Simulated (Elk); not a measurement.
A periodic structure is given below.

```
CELL_PARAMETERS angstrom
4.45588 0.00000 0.00000
0.00000 4.45588 0.00000
0.00000 0.00000 6.17800
ATOMIC_POSITIONS crystal
Eu 0.00000 0.00000 0.00000
Se 0.00000 0.00000 0.50000
Eu 0.50000 0.50000 0.50000
Se 0.50000 0.50000 0.00000
```

### Say what kind of structure these coordinates give.

Its composition is EuSe. It belongs to space group I4/mmm (No. 139) and has a body-centred tetragonal lattice. With Z = 2, the cell contains 2 Eu, 2 Se. Each Eu has six Se in an octahedral arrangement at 3.09 to 3.15 Å. Se bonds to six Eu in an octahedral arrangement at 3.09 to 3.15 Å. The bonds build a three-dimensional framework.

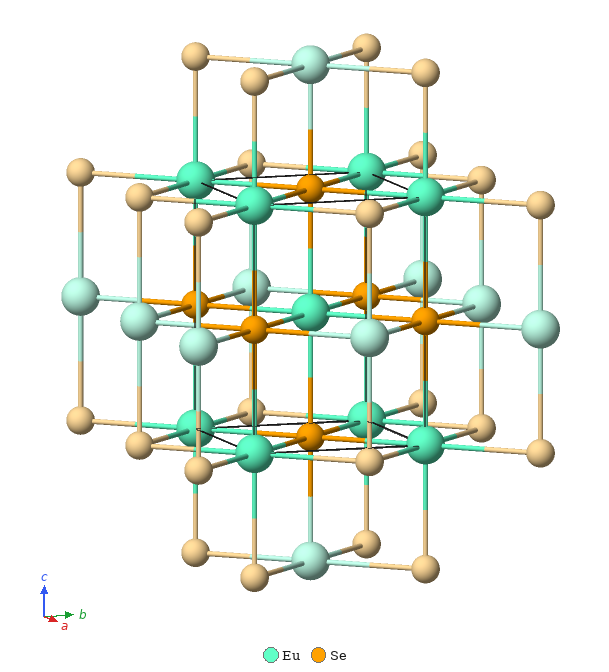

View slightly off an axis, drawn as a ball-and-stick model. The edges of the conventional unit cell are marked. Atoms just outside the outline that bond to atoms inside are added, in fainter colours. Colours: europium green, selenium orange.

The structure comes from a structure as deposited in the Crystallography Open Database. The cell was then strained or its atoms displaced on purpose. It was run through Elk as a DFT input.

The Elk run behind this (2 atoms in its input) took 2.5 min of wall time on one thread of Arm Neoverse V2. The command was `OMP_NUM_THREADS=1 elk`. The host was shared, so the time is rough.
